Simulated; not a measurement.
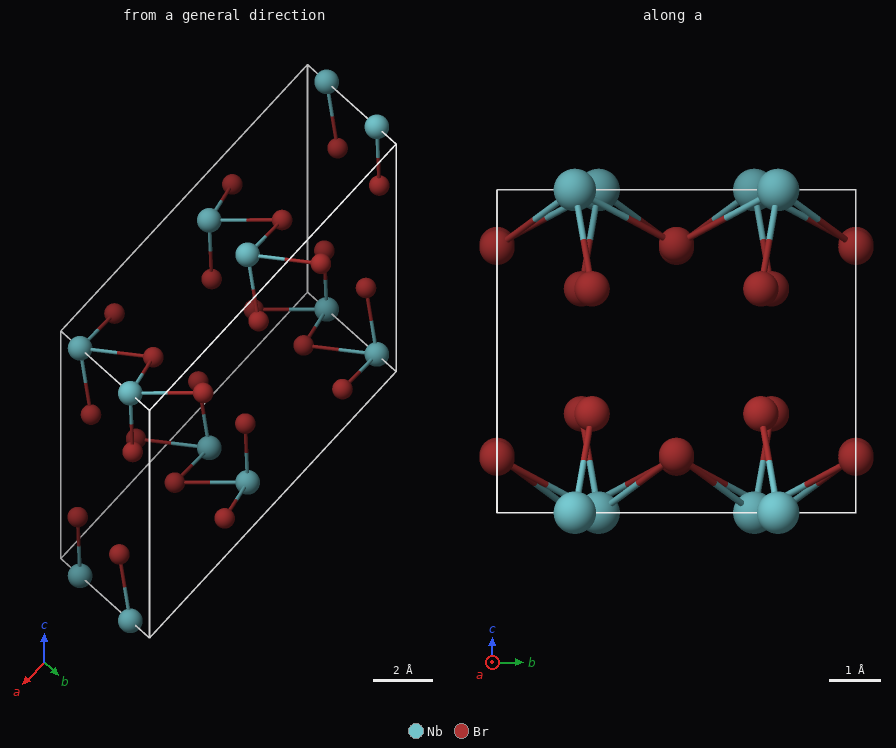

Crystal structure, ball-and-stick style, seen from a general direction and along the a axis. The conventional unit cell is drawn as a box.

Cell parameters: a = 12.409 Å, b = 7.144 Å, c = 8.567 Å, α = 90.00°, β = 131.41°, γ = 90.00°.

Determine the stoichiometry.

NbBr4. The cell holds 4 Nb, 16 Br, counting shared atoms by their share.

What kind of lattice is this?

Base-centred monoclinic.

Identify the space group.

C2/m (No. 12), with Nb on 4g, Br on 4i, Br on 8j and Br on 4i.

In how many dimensions do the bonds extend?

The bonds build NbBr4 chains along [010].

The model is a measured structure from the Crystallography Open Database, scaled to 98.4 % of the listed volume; its atoms and cell weren't optimised. It went into a calculation with the program.

The run behind this (10 atoms in its input) needed 2.5 min (wall time) on one thread (processor not recorded). The program was a development build.
